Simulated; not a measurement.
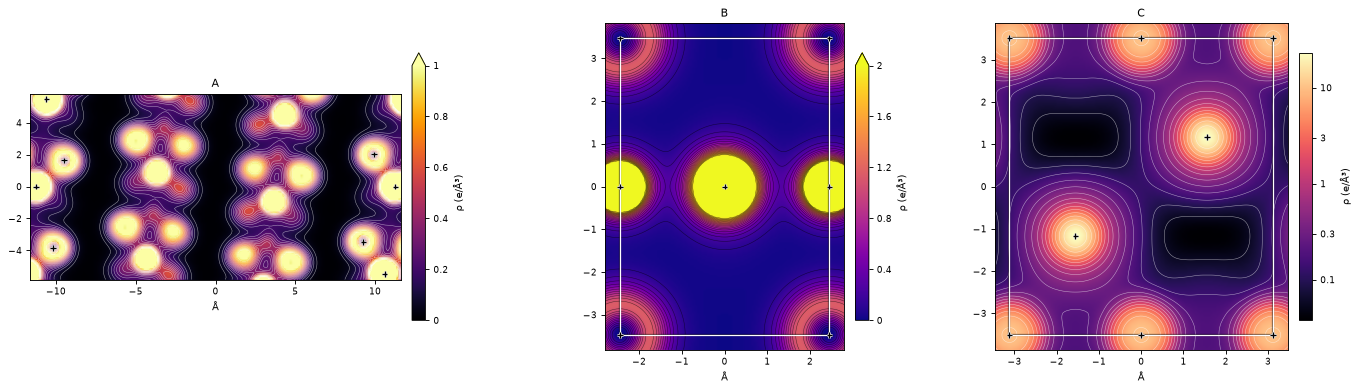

The valence electron density of 3 systems, each on a plane through atoms (crosses mark nuclei in the plane).

Level of theory: DFT PBE, scalar-relativistic, plane waves, PAW.

System 1: MoS2, the (111) plane of the conventional cell. Space group R3m; a structure from a database of computed crystals, not necessarily the ambient phase; computed without spin polarisation.

```
Mo S
1.0
     3.18518    0.00000    0.00000
    -1.59259    2.75844    0.00000
     0.00000    0.00000   22.31497
Mo S
3 6
Direct
  0.66667 0.33333 0.33311
  0.33333 0.66667 0.66644
  0.00000 0.00000 0.99978
  0.33333 0.66667 0.06980
  0.00000 0.00000 0.40313
  0.66667 0.33333 0.73647
  0.00000 0.00000 0.26309
  0.66667 0.33333 0.59642
  0.33333 0.66667 0.92976
```

System 2: TiSb, the (110) plane of the conventional cell. Space group P6₃/mmc; computed without spin polarisation.

```yaml
crystal:
  lattice:
    - [4.05481, 0.00000, 0.00000]
    - [-2.02741, 3.51157, 0.00000]
    - [0.00000, 0.00000, 6.23562]
  atoms:
    - { symbol: Ti, position: [0.00000, 0.00000, 0.00000] }
    - { symbol: Ti, position: [0.00000, 0.00000, 0.50000] }
    - { symbol: Sb, position: [0.33333, 0.66667, 0.25000] }
    - { symbol: Sb, position: [0.66667, 0.33333, 0.75000] }
```

System 3: CsPbF3, the (011) plane of the conventional cell. Space group Pm-3m.

```
CELL_PARAMETERS angstrom
4.90539 0.00000 0.00000
0.00000 4.90539 0.00000
0.00000 0.00000 4.90539
ATOMIC_POSITIONS crystal
Cs 0.50000 0.50000 0.50000
Pb 0.00000 0.00000 0.00000
F 0.50000 0.00000 0.00000
F 0.00000 0.50000 0.00000
F 0.00000 0.00000 0.50000
```

Q: Match each panel to its system.

A: Panel A is system 1, MoS2: the plane holds Mo and S. Mo–S (2.41 Å): ρ is about 0.6 e/Å³ halfway. Panel B is system 3, CsPbF3: the plane holds Cs, Pb and F. Pb–F (2.45 Å): ρ at the midpoint is about 0.33 e/Å³. Panel C is system 2, TiSb: the plane holds Ti and Sb. Ti–Sb (2.81 Å): ρ at the midpoint is about 0.3 e/Å³.

Cost: 3 timed runs behind this (PBE cell relaxation; inputs of 3 to 5 atoms) needed 10 s to 4.6 min of wall time each, on one thread of various Arm Neoverse and Intel Xeon processors. Launch command: `dft run input.yaml --threads 1 --pin off --max-ram 2560MiB --backend cpu --events-out ev --progress --plain --runs-dir out`. The hosts were shared, so the times are rough. The program was a development build.
